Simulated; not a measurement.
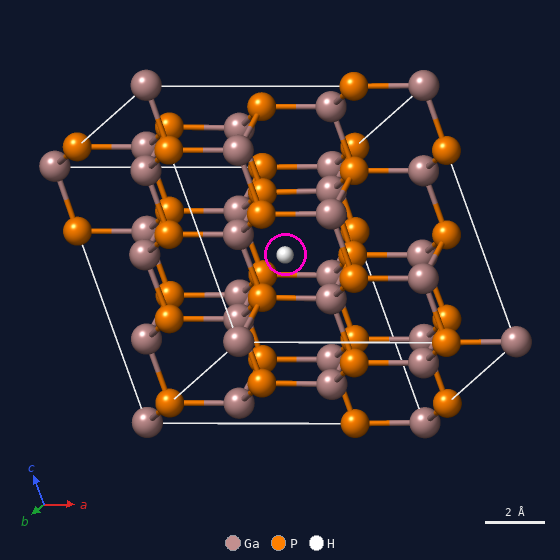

The crystal in a ball-and-stick representation, seen from a general direction. One supercell is outlined, and atoms on its boundary appear in each equivalent place. The host is GaP, in a cell of 32 sites, and the cell carries a charge of -1. A ring marks the defect's site.

> Which defect is modelled here, and what are its neighbours?

An interstitial hydrogen atom. It has no bonds drawn to it.

The atoms were relaxed in the host's cell with the program, DFT PBE, scalar-relativistic, plane waves, PAW.

Time and hardware: the PBE relaxation behind this (33 atoms in its input) took 28 s of wall time on 4 threads of Arm Neoverse V1, with a peak memory of 1.9 GiB. The machine was shared, and the program was a development build.
